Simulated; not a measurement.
Consider this structure.

```
CELL_PARAMETERS angstrom
5.01188 0.00000 0.00000
0.00000 5.01188 0.00000
0.00000 0.00000 3.07132
ATOMIC_POSITIONS crystal
H 0.00000 0.00000 0.00000
Cl 0.00000 0.00000 0.50000
H 0.50000 0.50000 0.50000
Cl 0.50000 0.50000 0.00000
```

Question: Work out the structure from the coordinates.

Answer: This is HCl. The symmetry is that of I4/mmm (No. 139), on a body-centred tetragonal lattice. Counting shared atoms by their share gives 2 H, 2 Cl, or 4 atoms. The neighbours of H are two Cl in a linear arrangement at 1.54 Å. Cl bonds to two H in a linear arrangement at 1.54 Å. The bonds build HCl chains along [001].

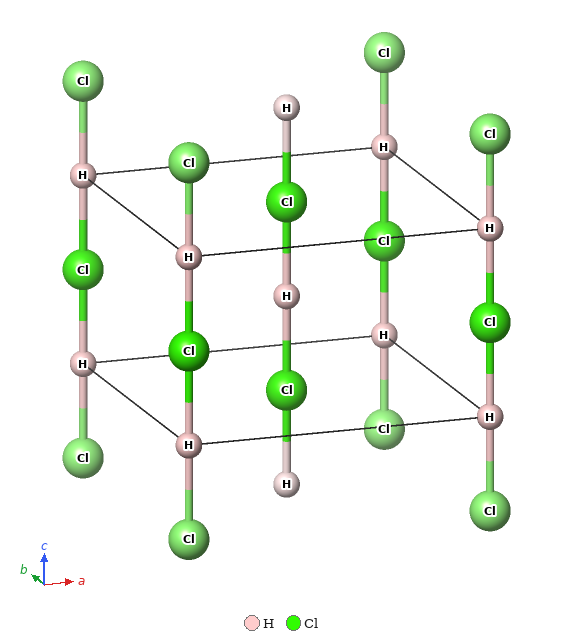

A ball-and-stick picture of a crystal structure, seen slightly off an axis. The wireframe shows the conventional unit cell. Every bond is drawn to its end, so some atoms lie outside the box, in fainter colours.

The structure comes from a structure as deposited in the Crystallography Open Database, with elements exchanged, so it need not be a known form of the compound. Earlier steps of the study may have refined or changed the cell and positions. It was the input of a calculation with the program.

The run behind this (2 atoms in its input, 2 SCF iterations) took 6.9 s (wall time) on one thread (processor not recorded). Launch command: `dft run input.yaml --threads 1 --pin off --max-ram 1331MiB --backend cpu --events-out ev --progress --plain --runs-dir out`. The program was a development build.
